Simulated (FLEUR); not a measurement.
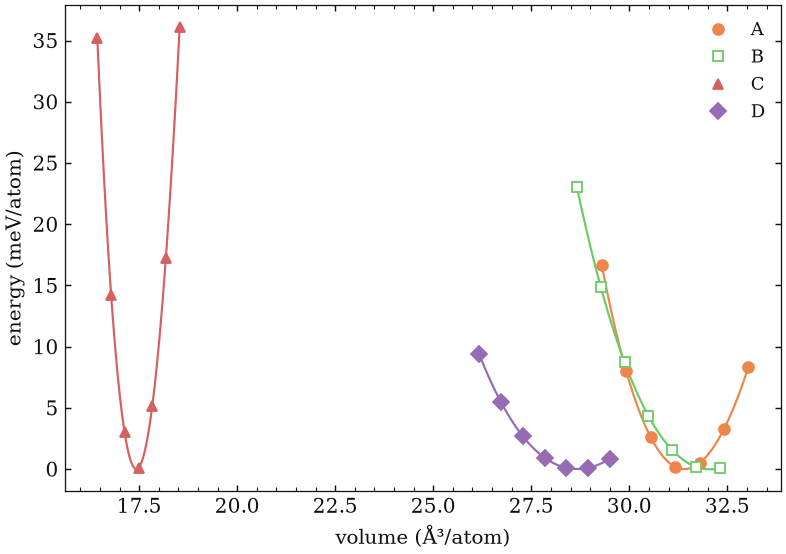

The figure shows the energy against volume, with one curve for each compound, for CsH, HfTc, LaMg and RbCl (all in space group Pm-3m (No. 221)). The labels are replaced by letters.

How it was computed, with FLEUR MaX-R8.1 (later development tree): all-electron LAPW DFT, no spin polarisation; energies at scaled volumes of the given cell, shape and fractions fixed, counted from the fit's minimum, third-order Birch-Murnaghan fit. Level: PBE.

- occupations: Fermi–Dirac
- smearing width: 0.05 eV
- potentials: all electron

**Which letter stands for which compound?**

A: LaMg; B: RbCl; C: HfTc; D: CsH.
